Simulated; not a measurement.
The structure in question:

```yaml
crystal:
  lattice:
    - [2.91680, 0.00000, 0.00000]
    - [-1.45840, 2.52602, 0.00000]
    - [0.00000, 0.00000, 15.41235]
  atoms:
    - { symbol: W, position: [0.66667, 0.33333, 0.33307] }
    - { symbol: S, position: [0.33333, 0.66667, 0.22972] }
    - { symbol: S, position: [0.66667, 0.33333, 0.10185] }
    - { symbol: W, position: [0.33333, 0.66667, 0.66640] }
    - { symbol: S, position: [0.00000, 0.00000, 0.56305] }
    - { symbol: S, position: [0.33333, 0.66667, 0.43518] }
    - { symbol: W, position: [0.00000, 0.00000, 0.99974] }
    - { symbol: S, position: [0.66667, 0.33333, 0.89638] }
    - { symbol: S, position: [0.00000, 0.00000, 0.76851] }
```

Question: Say what kind of structure these coordinates give.

Answer: Formula: WS2. It belongs to space group R3m (No. 160) and has a rhombohedral (trigonal R) lattice. The cell has 9 atoms, namely 3 W, 6 S. Around each W lie six W and six S (2.92 Å to W, 2.30 to 2.32 Å to S). The neighbours of S are three W in a trigonal pyramidal arrangement at 2.30 to 2.32 Å. The contacts within bonding distance build WS2 layers parallel to (001).

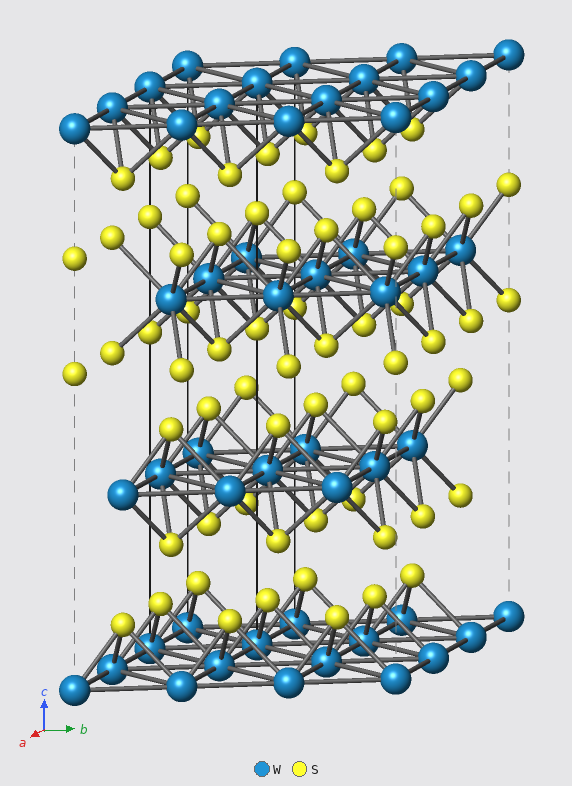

A ball-and-stick rendering, viewed slightly off an axis. Shown are 3×3×1 repeats of the conventional unit cell, one of them outlined in solid lines. Colours: tungsten blue, sulfur yellow.

Starting structure: a structure listed in the Materials Project. It was relaxed with the program, DFT PBE, scalar-relativistic, plane waves, PAW under a constraint or pressure on the cell, so some stress remains.

At this level of theory the cell isn't at rest (compressed, at 60 GPa), so its distances can differ from those at equilibrium, the more so the softer the solid.

Cost: the run behind this (3 atoms in its input) took 25 s on one thread of AMD EPYC 9R45 (Zen 5), with a peak memory of 0.5 GiB. Launch command: `dft run input.yaml --threads 1 --pin off --max-ram 2560MiB --backend cpu --events-out ev --progress --plain --runs-dir out`. The host was shared, and the program was a development build.
